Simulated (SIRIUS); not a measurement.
**MgTe: 7 runs along one coordinate**

System: MgTe (F-43m, 2 atoms in the cell).
Method: Kohn-Sham DFT of a periodic cell, PBEsol, dojo-sr-pbesol-0.4.1-standard, no spin polarisation (SIRIUS 7.12.0).

The 7 runs differ only in the geometry, by an even scaling of the cell at fixed fractional positions. The structure derives from a Materials Project entry.

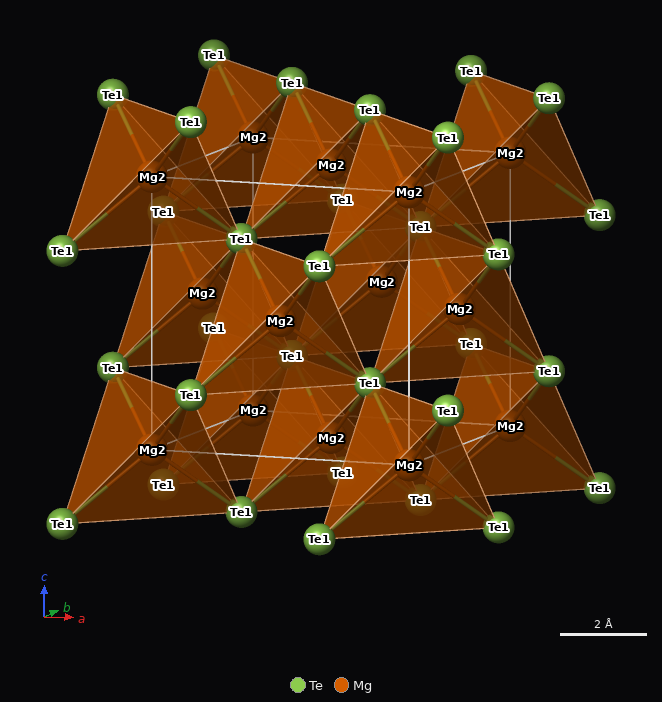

Figure 1. The structure of run 4 (polyhedral view of the cell 4 times as large as that of the calculation, set on its symmetry axes, seen slightly off an axis; polyhedra are completed across the faces of the cell; atoms are numbered from 1 in the order of the input). An atom can appear more than once, as a periodic image.

### Input of run 4
```
{
  "control": {
    "processing_unit": "cpu",
    "verbosity": 2,
    "num_bands_to_print": 21,
    "print_forces": true,
    "print_stress": true
  },
  "parameters": {
    "electronic_structure_method": "pseudopotential",
    "xc_functionals": ["XC_GGA_X_PBE_SOL", "XC_GGA_C_PBE_SOL"],
    "gk_cutoff": 9.2,
    "pw_cutoff": 18.4,
    "ngridk": [7, 7, 7],
    "shiftk": [0, 0, 0],
    "smearing": "fermi_dirac",
    "smearing_width": 0.0018374661,
    "num_bands": 21,
    "num_mag_dims": 0,
    "num_dft_iter": 100,
    "energy_tol": 1e-08,
    "density_tol": 1e-06
  },
  "iterative_solver": {
    "type": "davidson",
    "min_tolerance": 1e-10
  },
  "mixer": {
    "type": "anderson",
    "beta": 0.7,
    "max_history": 8
  },
  "settings": {
    "tol_ne": 1e-10,
    "pseudo_grid_cutoff": 6.5
  },
  "unit_cell": {
    "lattice_vectors": [
      [0.0, 6.107592612284, 6.107592612284],
      [6.107592612284, 0.0, 6.107592612284],
      [6.107592612284, 6.107592612284, 0.0]
    ],
    "atom_coordinate_units": "lattice",
    "atom_types": ["Te", "Mg"],
    "atom_files": {
      "Te": "Te.json",
      "Mg": "Mg.json"
    },
    "atoms": {
      "Te": [
        [0.25, 0.25, 0.25]
      ],
      "Mg": [
        [0.0, 0.0, 0.0]
      ]
    }
  }
}
```

Command:
```bash
upf_to_json Te.upf
upf_to_json Mg.upf
OMP_NUM_THREADS=1 sirius.scf --input=sirius.json --output=out.json --task=0
```

Lattice vectors (Å) and fractional positions of run 4:
```
   0.000000    3.231999    3.231999
   3.231999    0.000000    3.231999
   3.231999    3.231999    0.000000
Te  0.250000  0.250000  0.250000
Mg  0.000000  0.000000  0.000000
```

Run 5 differs from it as follows:
```diff
-      [0.0, 6.107592612284, 6.107592612284],
-      [6.107592612284, 0.0, 6.107592612284],
-      [6.107592612284, 6.107592612284, 0.0]
+      [0.0, 6.148041424249, 6.148041424249],
+      [6.148041424249, 0.0, 6.148041424249],
+      [6.148041424249, 6.148041424249, 0.0]
```

### Results, with one run withheld

| run | volume per atom (Å³) | free energy per atom, from the lowest run given (meV) | pressure (GPa) | gap on the mesh (eV) |
| --- | --- | --- | --- | --- |
| 1 | 31.735 | 9.75 | 2.02 | 2.56 |
| 2 | 32.410 | 3.08 | 1.13 | 2.47 |
| 3 | 33.086 | 0.00 | 0.32 | 2.38 |
| 4 | 33.761 | 0.15 | −0.41 | 2.29 |
| 5 | 34.436 | ? | ? | ? |
| 6 | 35.111 | 8.91 | −1.66 | 2.12 |
| 7 | 35.787 | 16.97 | −2.19 | 2.05 |

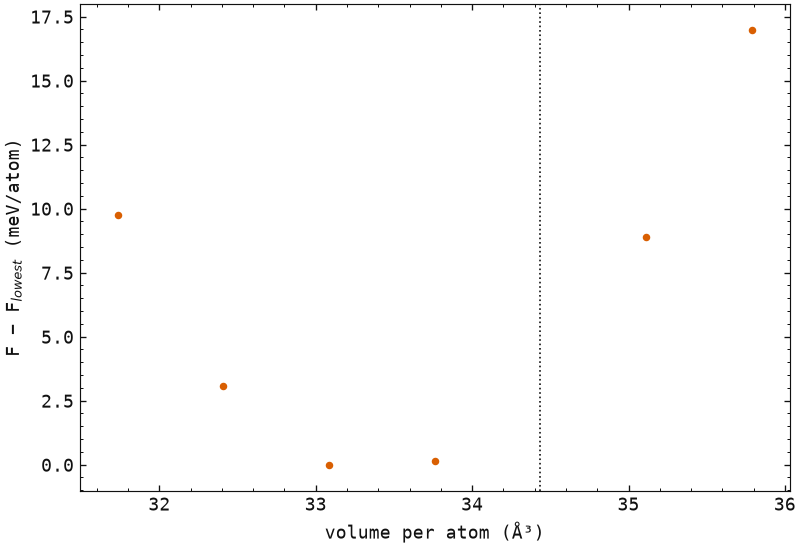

Figure 2. Free energy per atom of the runs given; the dotted line marks run 5.

What should run 5 give?

A cubic polynomial in V^(−2/3) (the Birch–Murnaghan form), fitted to the 6 runs given, misses them by under 0.01 meV per atom. With x = V^(−2/3) − 0.09604 Å⁻², it reads F = −0.16122 − 741.4 x + 9.1057e+05 x² + 8.5176e+05 x³ (meV per atom). At run 5 it gives 3.22 meV per atom, and the run itself gives 3.22. The slope of the fit gives a pressure −dF/dV of −1.05 GPa there, and the run prints −1.07 GPa. The fit has its minimum at 33.386 Å³ per atom, where V d²F/dV² gives 36.2 GPa: the bulk modulus at this level, since symmetry fixes the shape and the positions. The gap on the mesh goes, without turning, from 2.56 eV in run 1 to 2.05 eV in run 7; run 5 has 2.21 eV. These are gaps of this functional on this mesh, which can miss the band edges; they aren't the measured gap.

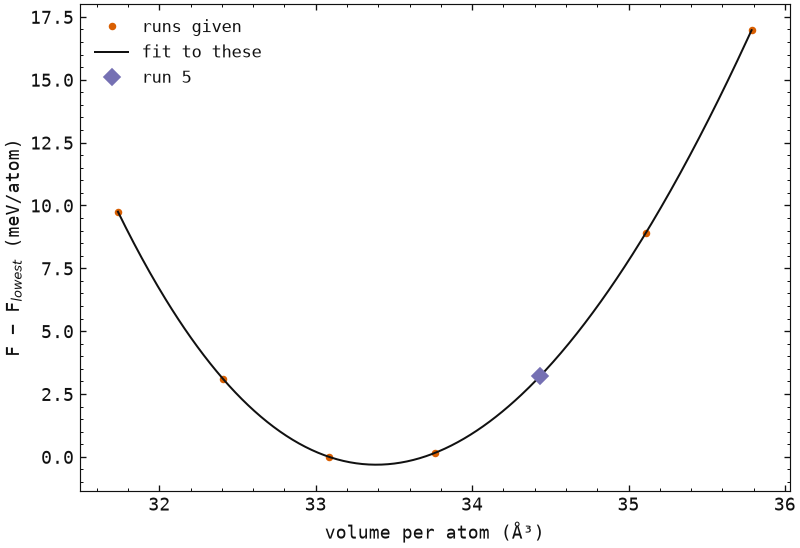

Figure 3. The fit and the withheld run.

### Some lines of the output (run 5)
```
[...]
[find] band gap (eV)                  :       2.20554536
[find] Efermi                         :       0.19386401
[find] Total energy                   :    -164.04541074 (Ha),    -328.09082148 (Ry)
[find] Free energy (E-TS)             :    -164.04541074 (Ha),    -328.09082148 (Ry)
[find] band gap (eV)                  :       2.20554565
[find] Efermi                         :       0.19386322
[find] Total energy                   :    -164.04541074 (Ha),    -328.09082149 (Ry)
[find] Free energy (E-TS)             :    -164.04541074 (Ha),    -328.09082149 (Ry)
[find] band gap (eV)                  :       2.20552730
[find] Efermi                         :       0.19386259
[find] Total energy                   :    -164.04541075 (Ha),    -328.09082149 (Ry)
[find] Free energy (E-TS)             :    -164.04541075 (Ha),    -328.09082149 (Ry)
[find] band gap (eV)                  :       2.20553070
[find] Efermi                         :       0.19386230
```

Time and hardware: 7 timed runs behind this (PBEsol single point; inputs of 2 atoms) needed 22 to 23 s of wall time each (median 23 s), on one thread of AMD EPYC 9R45 (Zen 5). The hosts were shared with other jobs.
